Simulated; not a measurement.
A periodic structure is given below.

```cif
data_structure
_symmetry_space_group_name_H-M 'P 1'
_symmetry_Int_Tables_number 1
_cell_length_a 8.0408
_cell_length_b 4.0204
_cell_length_c 4.0204
_cell_angle_alpha 89.945
_cell_angle_beta 89.983
_cell_angle_gamma 90.019
_cell_volume 129.97
loop_
_atom_site_label
_atom_site_type_symbol
_atom_site_fract_x
_atom_site_fract_y
_atom_site_fract_z
_atom_site_occupancy
Sc1 Sc 0.00000 0.00000 0.00000 1
F1 F 0.25000 0.00002 0.99993 1
F2 F 0.00000 0.99997 0.49999 1
F3 F 0.50001 0.50007 0.99984 1
Sc2 Sc 0.50000 0.00008 0.99988 1
F4 F 0.75000 0.00002 0.99994 1
F5 F 0.50000 0.00010 0.49987 1
F6 F 0.00000 0.50000 0.00003 1
```

Before looking at a picture, describe the arrangement of atoms.

Chemical formula ScF3. Within 0.01 Å the space group is Pm-3m (No. 221), primitive cubic: ReO₃ type. With Z = 2, the cell contains 2 Sc, 6 F. Sc is coordinated by six F in an octahedral arrangement at 2.01 Å. The neighbours of F are two Sc in a linear arrangement at 2.01 Å. The bonds build a three-dimensional framework.

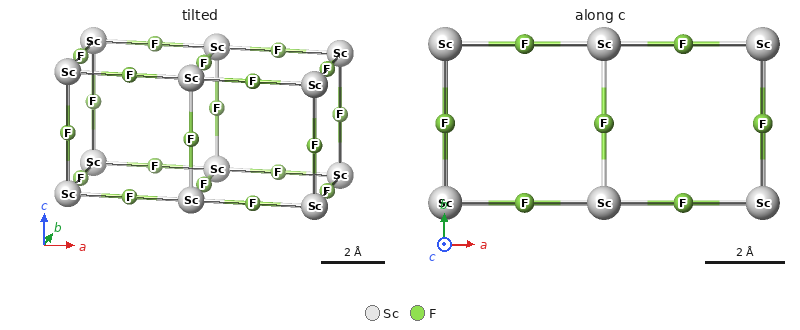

Ball-and-stick drawing of the structure, looking slightly off an axis and along the c axis. The lines enclose the unit cell; boundary atoms appear with their images. Colours: scandium white, fluorine green.

Provenance: a structure listed in the Materials Project. Relaxation method: DFT, PBEsol, plane waves, PAW.

Cost: the PBEsol relaxation behind this (8 atoms in its input) took 35 s of wall time on 2 threads of Arm Neoverse V2, with a peak memory of 0.38 GiB. Command: `dft run input.yaml --threads 2 --pin off --max-ram 2211MiB --backend cpu --events-out ev --progress --plain --runs-dir out`. The host was shared, so the time is rough. The program was a development build.
